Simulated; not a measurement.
## Single-point calculation, with input and output: ZnO (part 1 of 2)

ZnO (slab, 24 atoms in the cell), computed with DFT PBE, scalar-relativistic, plane waves, PAW, no spin polarisation.

The structure derives from an entry of the Crystallography Open Database. It belongs to a series of runs on one base structure; here: the substrate alone at its places in the stack. Figures and captions count atoms from 1; the log counts them from 0 in places.

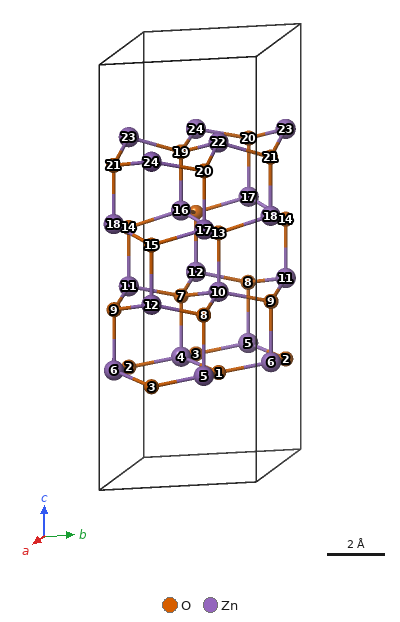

The structure (ball-and-stick view of the cell of the calculation, with the vacuum cut short, seen slightly off an axis; atoms are numbered from 1 in the order of the input).

### Input file
```yaml
crystal:
  lattice:
    - [5.680217882, 0.0, 0.0]
    - [-2.840108941, 4.9192129848, 0.0]
    - [0.0, 0.0, 31.2934060018]
  atoms:
    - { symbol: O, position: [0.6671928393, 0.6661233853, 0.2496731035] }
    - { symbol: O, position: [0.3338574076, -0.0005454608, 0.2496636633] }
    - { symbol: O, position: [0.0005236976, 0.3327904073, 0.2491390696] }
    - { symbol: Zn, position: [0.3334109005, 0.3327813315, 0.2584413927] }
    - { symbol: Zn, position: [0.0005339811, 0.6656843729, 0.258442692] }
    - { symbol: Zn, position: [0.6676313647, -9.59525e-05, 0.2584420261] }
    - { symbol: O, position: [0.3329659704, 0.3327383236, 0.3281888473] }
    - { symbol: O, position: [0.0005759611, 0.665189052, 0.3281928823] }
    - { symbol: O, position: [0.6681273997, 0.0003473537, 0.3281913032] }
    - { symbol: Zn, position: [0.6672183106, 0.666086745, 0.3424735572] }
    - { symbol: Zn, position: [0.3338936075, -0.000570395, 0.3424913165] }
    - { symbol: Zn, position: [0.000560526, 0.33275647, 0.3433092936] }
    - { symbol: O, position: [0.6672857149, 0.666014991, 0.4100355221] }
    - { symbol: O, position: [0.3339693804, -0.0006351475, 0.4100712579] }
    - { symbol: O, position: [0.0006325739, 0.3326903253, 0.4116728914] }
    - { symbol: Zn, position: [0.3367571143, 0.33275145, 0.4264514377] }
    - { symbol: Zn, position: [0.000567857, 0.668757628, 0.4264377109] }
    - { symbol: Zn, position: [0.6645707016, -0.0034406164, 0.4264426236] }
    - { symbol: O, position: [0.3375130219, 0.3326736924, 0.4937646065] }
    - { symbol: O, position: [0.0006479408, 0.6693034509, 0.493761057] }
    - { symbol: O, position: [0.6640589983, -0.0042179739, 0.4937601524] }
    - { symbol: Zn, position: [0.6674103133, 0.6658641265, 0.5139293551] }
    - { symbol: Zn, position: [0.334133071, -0.0007531613, 0.5137360241] }
    - { symbol: Zn, position: [0.00072705, 0.3325971179, 0.5075074657] }
basis:
  ecutwfc: 420
kpoints:
  mp_grid: { grid: [6, 6, 1] }
hamiltonian:
  xc: pbe
scf:
  occupations: { method: gaussian, width: 0.1 }
output:
  forces: true
  stress: true
  eigenvalues: true
efield:
  axis: 3
  dipole_correction: true
  ramp_width: 0.04
```

Run on 8 threads of AMD EPYC (Zen 5), 32 GiB of memory available, shared host.

Command:
```bash
dft run input.yaml --threads 8 --pin off --max-ram 20480MiB --backend cpu --events-out ev --progress --plain --runs-dir out
```

### The program's output
```
Engine: dft, x86_64-unknown-linux-gnu
Pseudopotentials: kind: paw
Pseudopotential: O, paw, valence charge 6, recommended cutoff 420 eV (normal), O.paw
Pseudopotential: Zn, paw, valence charge 12, recommended cutoff 420 eV (normal), Zn.paw
Functional definition: PBE
  parameter kappa = 0.804
  parameter beta = 0.06672455060314922
  exchange = pbe_x(kappa = kappa, mu = beta*pi^2/3)
  correlation = pbe_c(beta = beta)
Crystal: 24 atoms, lattice volume = 874.407 Å³
Basis set: ecut = 420 eV, 17217 PW (Γ), exchange–correlation on 80×80×432 points (8 copies of the dense FFT grid, shifted against one another)
Bands: 132, of which v1, the nominal top of the filled ones, is band 108 counted from 1 (107 counted from 0)
Symmetry: 1 space group operations
Space group: P1 (ITA 1), of the structure as read, at distance tolerance 9.6e-5 Å
k-points: 20 of 36 (time reversal used)
Non-local potential: O, projectors of the file, l = 0: 2, l = 1: 2, l = 2: 1
Non-local potential: Zn, projectors of the file, l = 0: 2, l = 1: 2, l = 2: 3, l = 3: 1
PAW form: soft (Blöchl's): semilocal exchange-correlation on the pseudo side does not see the compensation charge
PAW one-centre angular grid: O, 110 points (default); XC on 64 Gauss nodes
PAW one-centre angular grid: Zn, 590 points (default); XC on 64 Gauss nodes
Initial density: superposition of atomic densities (neutral atoms: chi_scale 0, normalization atom), corrected by the library's trained network
Initial wavefunctions: pseudopotential atomic-orbital guess
Functional: x = pbe(κ = 0.804, μ = 0.2195149727645171), c = pbe(β = 0.06672455060314922)
SCF iter   1: F=—  HF=-46637.246590 eV  |F-HF|=—  |Δ(HF+E_count)|=         —  Δρ=4.71e-3  dr2=1.10e0  ethr=1.77e-3  p=0.418 e·Å  D=8.64e-2 V/Å  ΔV_dip=-2.71 eV  dr2_dipole=4.26e-1  V_vac-E_F(+/−)=3.72/6.43 eV  ⟨swp⟩=7.7  Hψ=12516  notcnv=0  defer=216
efield: sawtooth ramp at fractional position 0.8615 (placed from the atoms, in the widest stretch of the axis that holds none; the zero of the levels goes with the place), width 0.0400; the density the first Hamiltonian is built on has a dipole p = 0.418 e·Å; the dipole correction subtracts the counter field D = 8.64e-2 V/Å, which shifts the + side's vacuum level by -2.71 eV against the − side's; the planar-averaged density in the ramp window peaks in size at 7.0e-6 e/Å³
preconditioner: auto → LDOS  [insulator: Δε(μ)=0.135 eV  Ē_g=11.348 eV  σ=0.100 eV  W_gap=0.58  n_scr=122 (ndim 8)  ℏωp=18.5 eV  f_vac=0.636  D(μ)=5.49/eV (n_scr^D=10)  ε∞_Penn≈3.6  β→1.0]
SCF iter   2: F=—  HF=-46637.159532 eV  |F-HF|=—  |Δ(HF+E_count)|=   8.71e-2  Δρ=2.24e-3  dr2=5.47e-2  ethr=5.08e-4  p=0.509 e·Å  D=1.05e-1 V/Å  ΔV_dip=-3.29 eV  dr2_dipole=4.04e-3  V_vac-E_F(+/−)=3.45/6.74 eV  ⟨swp⟩=2.0  Hψ=3168  notcnv=0  defer=341
SCF iter   3: F=—  HF=-46637.172416 eV  |F-HF|=—  |Δ(HF+E_count)|=   1.29e-2  Δρ=2.87e-3  dr2=5.64e-2  ethr=2.53e-5  p=0.518 e·Å  D=1.07e-1 V/Å  ΔV_dip=-3.35 eV  dr2_dipole=2.49e-7  V_vac-E_F(+/−)=3.38/6.73 eV  ⟨swp⟩=2.0  Hψ=4592  notcnv=0  defer=341
SCF iter   4: F=—  HF=-46637.150824 eV  |F-HF|=—  |Δ(HF+E_count)|=   2.16e-2  Δρ=1.02e-3  dr2=1.31e-2  ethr=2.53e-5  p=0.526 e·Å  D=1.09e-1 V/Å  ΔV_dip=-3.41 eV  dr2_dipole=3.68e-3  V_vac-E_F(+/−)=3.33/6.74 eV  ⟨swp⟩=2.0  Hψ=5027  notcnv=0  defer=341
SCF iter   5: F=—  HF=-46637.148482 eV  |F-HF|=—  |Δ(HF+E_count)|=   2.34e-3  Δρ=4.36e-4  dr2=3.70e-3  ethr=6.07e-6  p=0.536 e·Å  D=1.11e-1 V/Å  ΔV_dip=-3.47 eV  dr2_dipole=1.34e-3  V_vac-E_F(+/−)=3.27/6.74 eV  ⟨swp⟩=2.0  Hψ=4155  notcnv=0  defer=341
SCF iter   6: F=—  HF=-46637.148270 eV  |F-HF|=—  |Δ(HF+E_count)|=   2.12e-4  Δρ=1.60e-4  dr2=6.78e-4  ethr=1.71e-6  p=0.540 e·Å  D=1.12e-1 V/Å  ΔV_dip=-3.50 eV  dr2_dipole=1.97e-4  V_vac-E_F(+/−)=3.24/6.74 eV  ⟨swp⟩=2.0  Hψ=3811  notcnv=0  defer=341
SCF iter   7: F=—  HF=-46637.148355 eV  |F-HF|=—  |Δ(HF+E_count)|=   8.46e-5  Δρ=1.48e-4  dr2=1.33e-4  ethr=3.14e-7  p=0.546 e·Å  D=1.13e-1 V/Å  ΔV_dip=-3.53 eV  dr2_dipole=1.32e-7  V_vac-E_F(+/−)=3.21/6.74 eV  ⟨swp⟩=2.0  Hψ=4186  notcnv=0  defer=341
SCF iter   8: F=—  HF=-46637.148307 eV  |F-HF|=—  |Δ(HF+E_count)|=   4.77e-5  Δρ=4.48e-5  dr2=1.82e-5  ethr=6.15e-8  p=0.547 e·Å  D=1.13e-1 V/Å  ΔV_dip=-3.54 eV  dr2_dipole=5.43e-8  V_vac-E_F(+/−)=3.20/6.74 eV  ⟨swp⟩=2.0  Hψ=4181  notcnv=0  defer=341
SCF iter   9: F=—  HF=-46637.148322 eV  |F-HF|=—  |Δ(HF+E_count)|=   1.50e-5  Δρ=2.20e-5  dr2=8.73e-6  ethr=8.43e-9  p=0.547 e·Å  D=1.13e-1 V/Å  ΔV_dip=-3.54 eV  dr2_dipole=7.70e-7  V_vac-E_F(+/−)=3.20/6.74 eV  ⟨swp⟩=2.0  Hψ=4516  notcnv=0  defer=341
SCF iter  10: F=—  HF=-46637.148329 eV  |F-HF|=—  |Δ(HF+E_count)|=   6.47e-6  Δρ=1.41e-5  dr2=3.24e-6  ethr=4.04e-9  p=0.547 e·Å  D=1.13e-1 V/Å  ΔV_dip=-3.54 eV  dr2_dipole=3.39e-7  V_vac-E_F(+/−)=3.20/6.74 eV  ⟨swp⟩=2.0  Hψ=3963  notcnv=0  defer=341
SCF iter  11: F=—  HF=-46637.148329 eV  |F-HF|=—  |Δ(HF+E_count)|=   2.17e-7  Δρ=5.13e-6  dr2=4.22e-7  ethr=1.50e-9  p=0.548 e·Å  D=1.13e-1 V/Å  ΔV_dip=-3.55 eV  dr2_dipole=5.27e-8  V_vac-E_F(+/−)=3.19/6.74 eV  ⟨swp⟩=2.0  Hψ=4067  notcnv=0  defer=341
SCF iter  12: F=-46637.148330 eV  HF=-46637.148329 eV  |F-HF|=9.10e-7  |Δ(HF+E_count)|=   3.66e-7  Δρ=2.05e-6  dr2=8.77e-8  ethr=4.63e-11  p=0.548 e·Å  D=1.13e-1 V/Å  ΔV_dip=-3.55 eV  dr2_dipole=2.07e-8  V_vac-E_F(+/−)=3.19/6.74 eV  ⟨swp⟩=23.1  Hψ=17908  notcnv=0
SCF 1 converged in 12 iterations: F = -46637.148330 eV  dr2 = 8.77e-8
  greatest PAW one-centre occupation: 0.988 electrons in one spin orbital (limit 2), on the Zn atom at site 3 (counted from 0), in its partial waves of l = 2
```

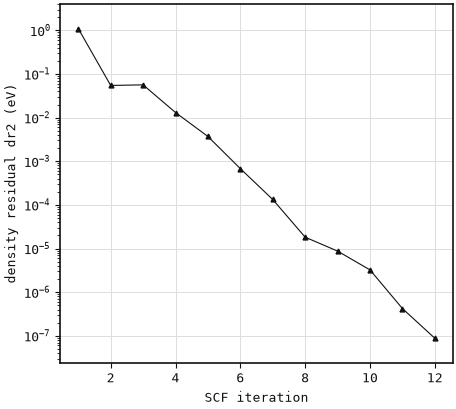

Convergence of the self-consistent field: density residual dr2 against the SCF iteration. The residual falls almost steadily, with no more than small rises.

```
SCF converged after 12 iterations
Free energy (F): -46637.148330 eV
Harris-Foulkes:  -46637.148329 eV  (|F-HF|=9.10e-7)
Internal energy: -46637.113852 eV  (E = F + TS)
E sigma→0 (E₀):  -46637.131091 eV
Entropy (-TS):   -0.034479 eV (-1.437 meV/atom)
Fermi energy:    -0.794090 eV
Dipole field:    D = 0.113245 V/Å  (p = 0.547232 e·Å, saw-weighted, corrected)
Work function:   Φ+ = 3.1955 eV   Φ− = 6.7394 eV
Levels:          The Fermi level and band energies are counted from a zero that moves with the ramp; work functions are not
--- Per-component energies (eV) ---
  E_band       = -1464.456420
  E_kinetic    = 3655.713664
  E_local      = -382245.524877  (includes V_loc(G=0)·N_el)
  E_nonlocal   = 7995.998887
  E_hartree    = 188056.246791
  E_xc         = -2514.951134
  E_vxc        = -1732.094158  (∫ρ·V_xc dr)
  E_paw        = -23867.964174  (= ΣΔE_a)
  E_vpaw       = -5252.259755  (= ΣTr[D̂ρ^β])
  E_aug_tail   = 0.024694  (compensation charges beyond the density's cutoff)
  E_efield     = 0.030986  (sawtooth field / dipole correction)
  E_vefield    = 1.186942  (∫n·V_field dr)
  E_ewald      = 162283.311312
  E_smearing   = -0.034479  (= −TS)
  E_closure    = -0.000000  (closes the sum)
  Σ components = -46637.148330   (vs F -46637.148330, Δ=0.00e0)
--- Forces (eV/Å), atoms counted from 1 ---
  atom   1  O      0.00013482    -0.00004879     0.03595637
  atom   2  O      0.00016350    -0.00002810     0.03566283
  atom   3  O      0.00016171    -0.00006032     0.02728933
  atom   4  Zn    -0.00178406    -0.00016831    -0.05391784
  atom   5  Zn     0.00110961    -0.00171598    -0.05396525
  atom   6  Zn     0.00100952     0.00156452    -0.05393350
  atom   7  O     -0.00500290    -0.00018057     0.17044219
  atom   8  O      0.00282489    -0.00447233     0.17036473
  atom   9  O      0.00260440     0.00445999     0.17041330
  atom  10  Zn     0.00002913    -0.00007642    -0.28376557
  atom  11  Zn     0.00007493     0.00000890    -0.28339497
  atom  12  Zn     0.00013322    -0.00008510    -0.27527075
  atom  13  O      0.00010198    -0.00015318     0.36490570
  atom  14  O      0.00001835     0.00012946     0.36524457
  atom  15  O      0.00036587    -0.00009417     0.36614913
  atom  16  Zn     0.00362007     0.00016608    -0.46882436
  atom  17  Zn    -0.00195908     0.00291806    -0.46725100
  atom  18  Zn    -0.00168650    -0.00322231    -0.46794972
  atom  19  O      0.01892873     0.00049809     1.04739689
  atom  20  O     -0.00947651     0.01574542     1.04689840
  atom  21  O     -0.00790445    -0.01722738     1.04741936
  atom  22  Zn    -0.00133356     0.00181578    -0.89812204
  atom  23  Zn    -0.00215516     0.00018338    -0.88978156
  atom  24  Zn     0.00002190     0.00004296    -0.65201926
  max |Σ_I F_I| component: 5.30e-5 eV/Å
--- Stress (GPa, compression-positive) ---
        0.359532       0.000220      -0.002324
        0.000220       0.358996       0.001282
       -0.002324       0.001282       0.085981
  P = ⅓ Tr σ = 0.2682 GPa (2.682 kbar)
--- Band table (eV; the first three rows and the last of 20) ---
```

Timing: the PBE single point behind this (24 atoms in its input) took 14 s of wall time on 8 threads of AMD EPYC 9R45 (Zen 5). The machine was shared, so the time is rough. The program was a development build.
